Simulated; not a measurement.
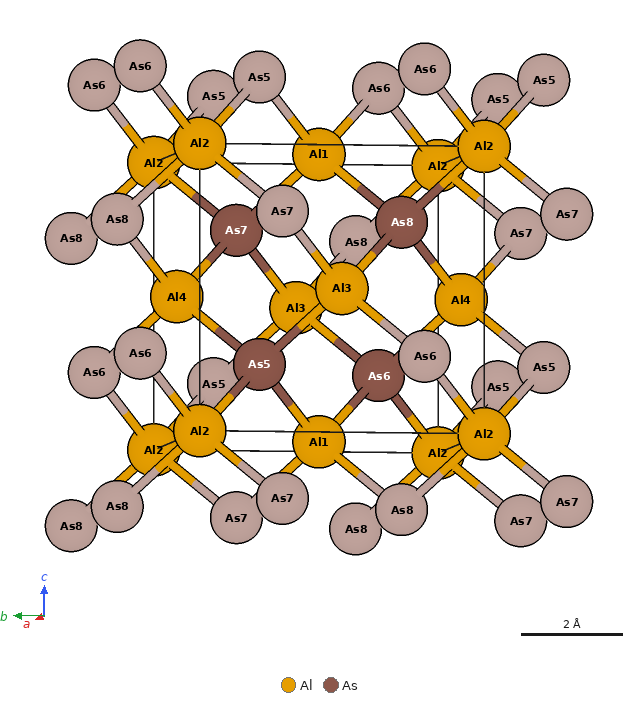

The structure (ball-and-stick view of the cell of the calculation, set on other vectors, seen at an oblique angle; neighbours outside the cell are drawn fainter; atoms are numbered from 1 in the order of the input). Near neighbours in the crystal (not all of them lie inside the picture): Al has 4 As at 2.48 Å; As has 4 Al at 2.48 Å.

# AlAs: a changed input and its effect

System: AlAs (F-43m, 8 atoms in the cell).
Method of the first run: DFT, PBE, dispersion d4, plane waves, PAW, no spin polarisation.

The structure derives from a Materials Project entry. Text and figures count atoms from 1; the logs count them from 0 in places.

### Input, the first run
```yaml
crystal:
  lattice:
    - [0.0, 5.7279123196, 0.0]
    - [0.0, 0.0, -5.7279123196]
    - [-5.7279123196, 0.0, 0.0]
  atoms:
    - { symbol: Al, position: [0.5, 1.0, 0.5] }
    - { symbol: Al, position: [0.0, 1.0, 0.0] }
    - { symbol: Al, position: [0.5, 0.5, 0.0] }
    - { symbol: Al, position: [0.0, 0.5, 0.5] }
    - { symbol: As, position: [0.75, 0.75, 0.75] }
    - { symbol: As, position: [0.25, 0.75, 0.25] }
    - { symbol: As, position: [0.75, 0.25, 0.25] }
    - { symbol: As, position: [0.25, 0.25, 0.75] }
basis:
  ecutwfc: 420
  xc_grid: 2
kpoints:
  mp_grid: { grid: [3, 3, 3], shift: [0.5, 0.5, 0.5] }
hamiltonian:
  xc: pbe
  dispersion: d4
scf:
  occupations: { method: gaussian, width: 0.01 }
  algorithm: direct_min
output:
  forces: true
  eigenvalues: true
  stress: true
```

Launched with:
```bash
dft run input.yaml --threads 4 --pin off --max-ram 8192MiB --backend cpu --events-out ev --progress --plain --runs-dir out
```

Hardware: 4 threads of Arm Neoverse V2, 24 GiB of memory available, shared host.

### Output, shortened to warnings, some set-up lines, iterations and results (the first run)
```
Basis set: ecut = 420 eV, 3743 PW (Γ), exchange–correlation on 80×80×80 points (8 copies of the dense FFT grid, shifted against one another)
Symmetry: 96 space group operations
k-points: 4 of 27 (time reversal used)
Initial density: superposition of atomic densities (neutral atoms: chi_scale 0, normalization atom), corrected by the library's trained network
[...]
SCF iter   1: F=—  HF=-21581.024439 eV  |F-HF|=—  |Δ(HF+E_count)|=         —  Δρ=1.56e-3  dr2=9.18e-3  ethr=1.77e-3  ⟨swp⟩=10.8  Hψ=783  notcnv=0
SCF iter   2: F=—  HF=-21581.024585 eV  |F-HF|=—  |Δ(HF+E_count)|=   1.46e-4  Δρ=8.57e-4  dr2=2.56e-3  ethr=1.27e-5  ⟨swp⟩=6.5  Hψ=584  notcnv=0  defer=1
SCF iter   3: F=—  HF=-21581.023618 eV  |F-HF|=—  |Δ(HF+E_count)|=   9.67e-4  Δρ=2.28e-4  dr2=2.05e-4  ethr=2.66e-7  ⟨swp⟩=2.8  Hψ=811  notcnv=0
SCF iter   4: F=—  HF=-21581.023466 eV  |F-HF|=—  |Δ(HF+E_count)|=   1.53e-4  Δρ=1.06e-5  dr2=3.12e-7  ethr=2.66e-7  ⟨swp⟩=2.0  Hψ=345  notcnv=0
SCF iter   5: F=—  HF=-21581.023467 eV  |F-HF|=—  |Δ(HF+E_count)|=   9.82e-7  Δρ=6.38e-6  dr2=7.24e-8  ethr=4.33e-10  ⟨swp⟩=5.0  Hψ=608  notcnv=0
SCF iter   6: F=-21581.023467 eV  HF=-21581.023467 eV  |F-HF|=1.82e-8  |Δ(HF+E_count)|=   1.03e-7  Δρ=1.54e-6  dr2=7.47e-9  ethr=1.01e-10  ⟨swp⟩=4.0  Hψ=567  notcnv=0
SCF 1 converged in 6 iterations: F = -21581.023467 eV  dr2 = 7.47e-9
  Residual-converged pass: ⟨swp⟩=3.0  Hψ=303  notcnv=0  max |occ|·‖R‖ = 6.5e-6 eV (tolerance 6.7e-6 eV)  dr2=7.84e-9  dr2_onsite=1.47e-8  max |Δocc| = 0.0e0
SCF converged after 6 iterations
Stability not checked: this state was not tested for a lower state beside it, because a direct minimisation reached the state, and no test of it is asked (direct_minimisation; see scf.lower_state_search)
Free energy (F): -21581.023467 eV
Harris-Foulkes:  -21581.023467 eV  (|F-HF|=1.82e-8)
Internal energy: -21581.023467 eV  (E = F + TS)
E sigma→0 (E₀):  -21581.023467 eV
Fermi energy:    6.872066 eV
--- Per-component energies (eV) ---
  E_band       = -1089.555819
  E_kinetic    = 503.330121
  E_local      = -8563.907891  (includes V_loc(G=0)·N_el)
  E_nonlocal   = -2640.187739
  E_hartree    = 4566.248294
  E_xc         = -474.598420
  E_vxc        = -431.401852  (∫ρ·V_xc dr)
  E_paw        = -9212.218699  (= ΣΔE_a)
  E_vpaw       = 910.125023  (= ΣTr[D̂ρ^β])
  E_aug_tail   = 0.000027  (compensation charges beyond the density's cutoff)
  E_ewald      = -5757.090334
  E_disp       = -2.598825  (pairwise vdW)
  E_smearing   = -0.000000  (= −TS)
  E_closure    = 0.000000  (closes the sum)
  Σ components = -21581.023467   (vs F -21581.023467, Δ=0.00e0)
--- Forces (eV/Å), atoms counted from 1 ---
  atom   1  Al    -0.00000000    -0.00000000     0.00000000
  atom   2  Al    -0.00000000    -0.00000000    -0.00000000
  atom   3  Al    -0.00000000     0.00000000     0.00000000
  atom   4  Al    -0.00000000    -0.00000000     0.00000000
  atom   5  As     0.00000000    -0.00000000    -0.00000000
  atom   6  As     0.00000000     0.00000000    -0.00000000
  atom   7  As     0.00000000     0.00000000    -0.00000000
  atom   8  As     0.00000000     0.00000000    -0.00000000
  max |Σ_I F_I| component: 2.77e-16 eV/Å
--- Stress (GPa, compression-positive) ---
       -2.285329      -0.000000       0.000000
        0.000000      -2.285329       0.000000
        0.000000       0.000000      -2.285329
  P = ⅓ Tr σ = -2.2853 GPa (-22.853 kbar)
```

The input of the second run differs as follows (lines with − go, lines with + come):
```diff
-  mp_grid: { grid: [3, 3, 3], shift: [0.5, 0.5, 0.5] }
+  mp_grid: { grid: [3, 3, 3], shift: [0.0, 0.0, 0.0] }
-  dispersion: d4
-  algorithm: direct_min
```

How does the second run compare with the first run?

The total energies belong to different models, so their difference says nothing on which is more stable or more accurate. The gap on the mesh goes from 2.27 to 1.50 eV. The pressure goes from −2.29 to 0.01 GPa.

### Output, shortened to warnings, some set-up lines, iterations and results (the second run)
```
Basis set: ecut = 420 eV, 3743 PW (Γ), exchange–correlation on 80×80×80 points (8 copies of the dense FFT grid, shifted against one another)
Symmetry: 96 space group operations
k-points: 4 of 27 (time reversal used)
Initial density: superposition of atomic densities (neutral atoms: chi_scale 0, normalization atom), corrected by the library's trained network
[...]
SCF iter   1: F=—  HF=-21578.411031 eV  |F-HF|=—  |Δ(HF+E_count)|=         —  Δρ=1.51e-3  dr2=8.11e-3  ethr=1.77e-3  ⟨swp⟩=9.0  Hψ=711  notcnv=0
SCF iter   2: F=—  HF=-21578.408613 eV  |F-HF|=—  |Δ(HF+E_count)|=   2.42e-3  Δρ=7.84e-4  dr2=2.27e-3  ethr=1.13e-5  ⟨swp⟩=2.0  Hψ=236  notcnv=0  defer=12
SCF iter   3: F=—  HF=-21578.408370 eV  |F-HF|=—  |Δ(HF+E_count)|=   2.43e-4  Δρ=1.84e-4  dr2=9.27e-5  ethr=3.15e-6  ⟨swp⟩=2.0  Hψ=247  notcnv=0  defer=8
SCF iter   4: F=—  HF=-21578.408705 eV  |F-HF|=—  |Δ(HF+E_count)|=   3.36e-4  Δρ=8.81e-5  dr2=3.18e-5  ethr=1.29e-7  ⟨swp⟩=2.0  Hψ=308  notcnv=0  defer=8
SCF iter   5: F=—  HF=-21578.408696 eV  |F-HF|=—  |Δ(HF+E_count)|=   9.86e-6  Δρ=3.46e-5  dr2=3.22e-6  ethr=4.41e-8  ⟨swp⟩=2.0  Hψ=308  notcnv=0  defer=8
SCF iter   6: F=—  HF=-21578.408701 eV  |F-HF|=—  |Δ(HF+E_count)|=   5.24e-6  Δρ=8.72e-6  dr2=1.30e-7  ethr=4.47e-9  ⟨swp⟩=2.0  Hψ=308  notcnv=0  defer=8
SCF iter   7: F=-21578.408701 eV  HF=-21578.408701 eV  |F-HF|=6.52e-9  |Δ(HF+E_count)|=   2.16e-7  Δρ=1.17e-6  dr2=2.80e-9  ethr=1.39e-10  ⟨swp⟩=8.0  Hψ=661  notcnv=0
SCF 1 converged in 7 iterations: F = -21578.408701 eV  dr2 = 2.80e-9
SCF converged after 7 iterations
Free energy (F): -21578.408701 eV
Harris-Foulkes:  -21578.408701 eV  (|F-HF|=6.52e-9)
Internal energy: -21578.408701 eV  (E = F + TS)
E sigma→0 (E₀):  -21578.408701 eV
Fermi energy:    6.742208 eV
--- Per-component energies (eV) ---
  E_band       = -1089.344303
  E_kinetic    = 503.391445
  E_local      = -8564.121116  (includes V_loc(G=0)·N_el)
  E_nonlocal   = -2640.188871
  E_hartree    = 4566.465433
  E_xc         = -474.592281
  E_vxc        = -431.399968  (∫ρ·V_xc dr)
  E_paw        = -9212.273005  (= ΣΔE_a)
  E_vpaw       = 910.040295  (= ΣTr[D̂ρ^β])
  E_aug_tail   = 0.000027  (compensation charges beyond the density's cutoff)
  E_ewald      = -5757.090334
  E_smearing   = -0.000000  (= −TS)
  E_closure    = 0.000000  (closes the sum)
  Σ components = -21578.408701   (vs F -21578.408701, Δ=0.00e0)
--- Forces (eV/Å), atoms counted from 1 ---
  atom   1  Al    -0.00000000    -0.00000000    -0.00000000
  atom   2  Al    -0.00000000    -0.00000000     0.00000000
  atom   3  Al    -0.00000000    -0.00000000    -0.00000000
  atom   4  Al    -0.00000000    -0.00000000    -0.00000000
  atom   5  As     0.00000000     0.00000000     0.00000000
  atom   6  As     0.00000000    -0.00000000     0.00000000
  atom   7  As     0.00000000     0.00000000     0.00000000
  atom   8  As     0.00000000     0.00000000    -0.00000000
  max |Σ_I F_I| component: 1.67e-16 eV/Å
--- Stress (GPa, compression-positive) ---
        0.014878       0.000000       0.000000
       -0.000000       0.014878       0.000000
        0.000000       0.000000       0.014878
  P = ⅓ Tr σ = 0.0149 GPa (0.149 kbar)
```

### The two runs side by side

| quantity | the first run | the second run |
| --- | --- | --- |
| outcome | converged | converged |
| free energy per atom (eV) | −2697.6279 | −2697.3011 |
| gap on the mesh (eV) | 2.27 | 1.50 |
| pressure (GPa) | −2.29 | 0.01 |
| largest force (eV/Å) | 0.000 | 0.000 |
| irreducible k-points | 4 | 4 |
| plane waves at Γ | 3743 | 3743 |
| SCF iterations | – | 7 |
| wall time (shared host) | 2.4 s | 0.81 s |
